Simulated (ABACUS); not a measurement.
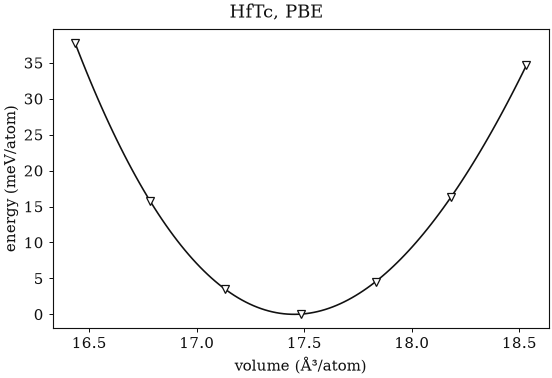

The plot gives the computed energy against volume for HfTc, space group Pm-3m (No. 221).

Structure:
```
Hf Tc
1.0
     3.27000    0.00000    0.00000
     0.00000    3.27000    0.00000
     0.00000    0.00000    3.27000
Hf Tc
1 1
Direct
  0.00000 0.00000 0.00000
  0.50000 0.50000 0.50000
```

Method: DFT in plane waves or numerical atomic orbitals with pseudopotentials, no spin polarisation; energies at scaled volumes of the given cell, shape and fractions fixed, counted from the fit's minimum, third-order Birch-Murnaghan fit (ABACUS 3.10.1). Level: PBE.

- k mesh: 8×8×8
- occupations: Fermi–Dirac
- smearing width: 0.05 eV
- potentials: PseudoDojo NC SR 0.4.1 PBE standard
- wave cutoff: 1143 eV
- density cutoff: 4572 eV
- program settings: basis pw

This calculation gives: equilibrium volume 17.45 Å³/atom and bulk modulus 184 GPa.

Now Tc is replaced by Os on all its sites, which gives HfOs in the same structure. The second calculation uses wave cutoff 1006.821 eV. What happens?

The equilibrium volume falls from 17.45 to 17.31 Å³/atom (−0.8 %) and the bulk modulus rises from 184 to 224 GPa (+22 %).

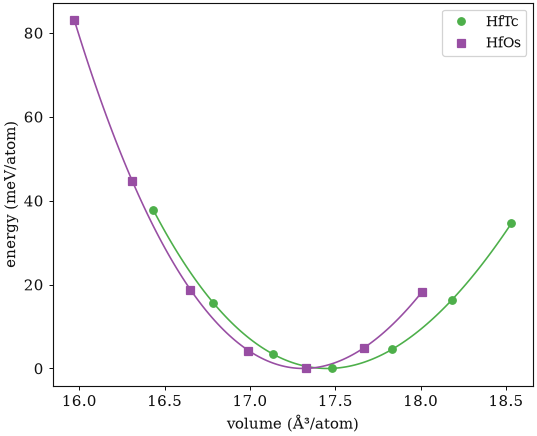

The two results together.

V0 and the bulk modulus come from third-order Birch–Murnaghan fits.

Time and hardware: 16 timed runs behind this (PBE equation of state; inputs of 2 atoms) took 8.8 to 76 s of wall time each (median 10 s), on 4 MPI ranks of AMD EPYC 7R43 (Zen 3) or Intel Xeon Platinum 8259CL (Skylake/Cascade Lake). Launch command: `OMP_NUM_THREADS=1 mpirun -np 4 abacus > log`. The hosts were shared with other jobs.
